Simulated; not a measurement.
Given this structure:

```
CELL_PARAMETERS angstrom
4.29300 0.00000 0.00000
0.00000 4.29300 0.00000
0.00000 0.00000 4.29300
ATOMIC_POSITIONS crystal
Ti 0.00000 0.00000 0.00000
O 0.50000 0.00000 0.00000
Ti 0.00000 0.50000 0.50000
O 0.50000 0.50000 0.50000
Ti 0.50000 0.00000 0.50000
O 0.00000 0.00000 0.50000
Ti 0.50000 0.50000 0.00000
O 0.00000 0.50000 0.00000
```

**Work out the structure from the coordinates.**

The formula is TiO. The space group is Fm-3m (No. 225); the lattice is face-centred cubic. It adopts the structure known as rock salt (NaCl type). The cell comprises 4 formula units: 4 Ti, 4 O. The polyhedra are TiO6 octahedra; they share corners and edges. Ti is linked to six O in an octahedral arrangement at 2.15 Å. About every O there are six Ti in an octahedral arrangement at 2.15 Å. Some metal-metal contacts may not be counted. The bonds build a three-dimensional framework.

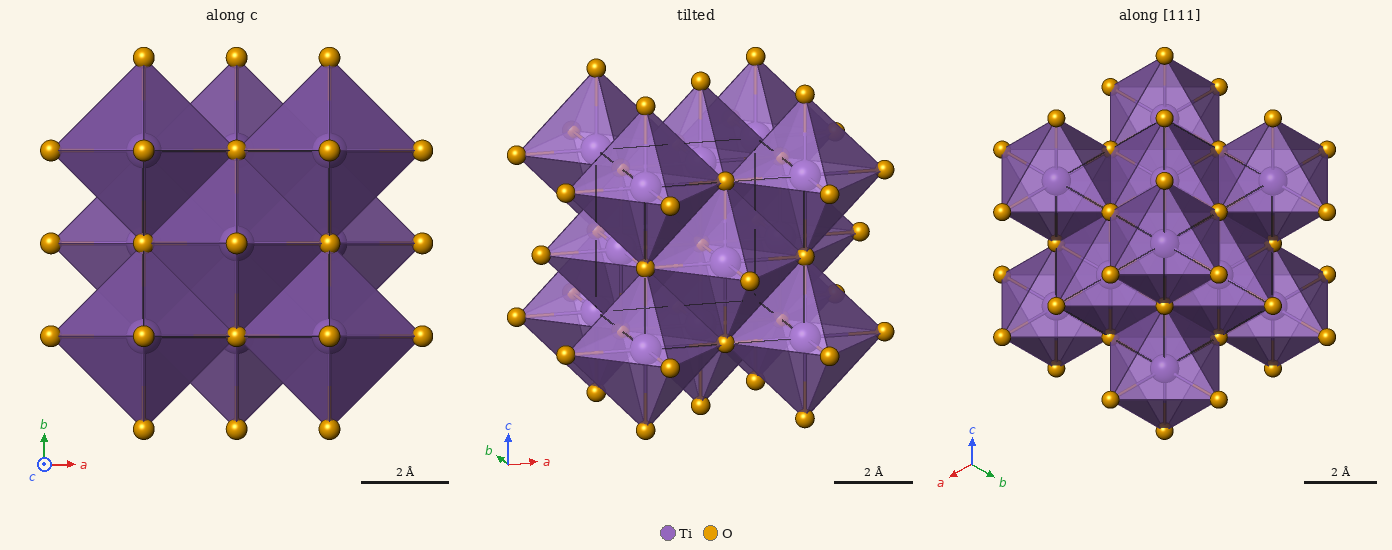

Drawn in the polyhedral manner and seen along the c axis, slightly off an axis and along [111]. The lines enclose the conventional unit cell; boundary atoms appear with their images. Some neighbours outside the box are added. Colours: titanium purple, oxygen orange.

It derives from a structure as deposited in the Crystallography Open Database. Earlier steps of the study may have refined or changed the cell and positions. It went into a calculation with the program.

Cost: the run behind this (2 atoms in its input) needed 47 s of wall time on one thread (processor not recorded). The program was a development build.
